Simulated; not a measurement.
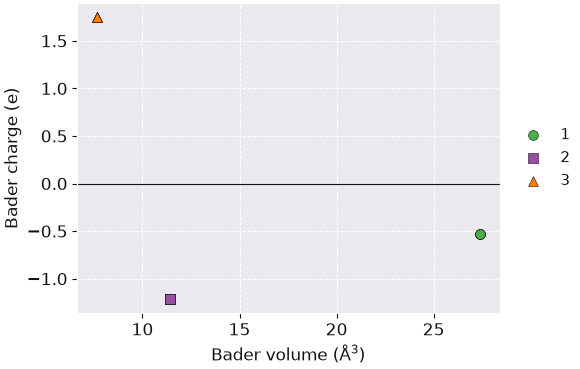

Bader charges of the atoms (positive: electrons lost), against the volumes of their basins.

The material is FeClO, space group Pmmn (No. 59), 12 atoms in the cell, a database entry, rescaled.

DFT with PBE, PAW plane waves, Ueff = 5.17 eV on Fe d, spin-polarised, 3×3×6 k mesh.

Which number is which element?

Answer. 1 is Cl; 2 is O; 3 is Fe. The Bader charges are Fe +1.75 e, Cl −0.54 e and O −1.21 e.

The atoms aren't at rest in this cell (largest force 1.9 eV/Å), so the relaxed material can differ. The cell is at 19 GPa in this functional.

The run behind this (12 atoms in its input) took 1.8 min (wall time) on 2 threads of Intel Xeon 6975P-C (Granite Rapids). The host was shared with other jobs. The program was a development build.
